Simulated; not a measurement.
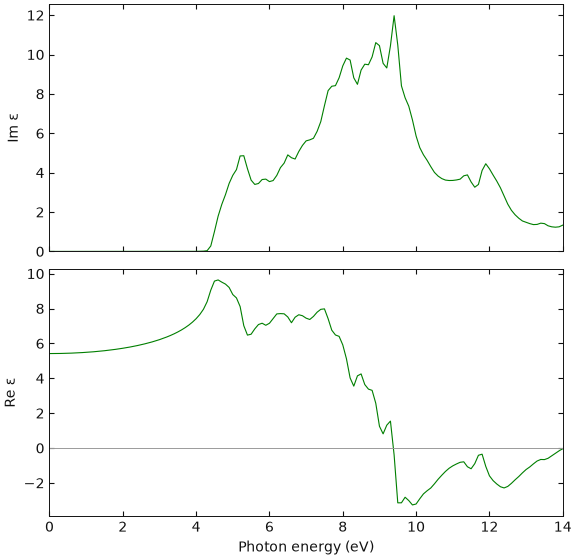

Imaginary and real parts of the dielectric function from interband transitions, 12×12×12 mesh, 0.1 eV broadening.

System: HfO2, space group Fm-3m (No. 225), 3 atoms in the cell.

Level of theory: DFT PBEsol, scalar-relativistic, plane waves, PAW, no spin polarisation, 8×8×8 k mesh, 420 eV cutoff, Gaussian smearing of 0.01 eV.

Q: Where does absorption set in?

A: The smallest direct gap is 3.69 eV; Im ε reaches a twentieth of its peak at about 4.5 eV, so absorption builds up slowly above the gap.

Q: Is the response isotropic?

A: All three diagonal components agree, so the response is isotropic.

Q: Where are the main peaks of Im ε?

A: The most prominent peaks of Im ε lie at 5.3 eV (4.9), 8.1 eV (9.8), 8.9 eV (11) and 9.4 eV (12).

Q: Does it absorb visible light at this level?

A: It doesn't absorb visible light: direct transitions start above 3.2 eV, in the ultraviolet.

Independent particles: no excitons or local fields. Re ε holds only the bands summed; completed, the static electronic values are 5.60. Spin-orbit coupling is left out, which matters for Hf.

A run of the PBEsol single point behind this (3 atoms in its input) took 20 s (wall time) on one thread of Arm Neoverse V1, with a peak memory of 0.85 GiB. Command: `dft run input.yaml --threads 1 --pin off --max-ram 3072MiB --backend cpu --events-out ev --progress --plain --runs-dir out`. The host was shared, so the time is rough. The program was a development build.
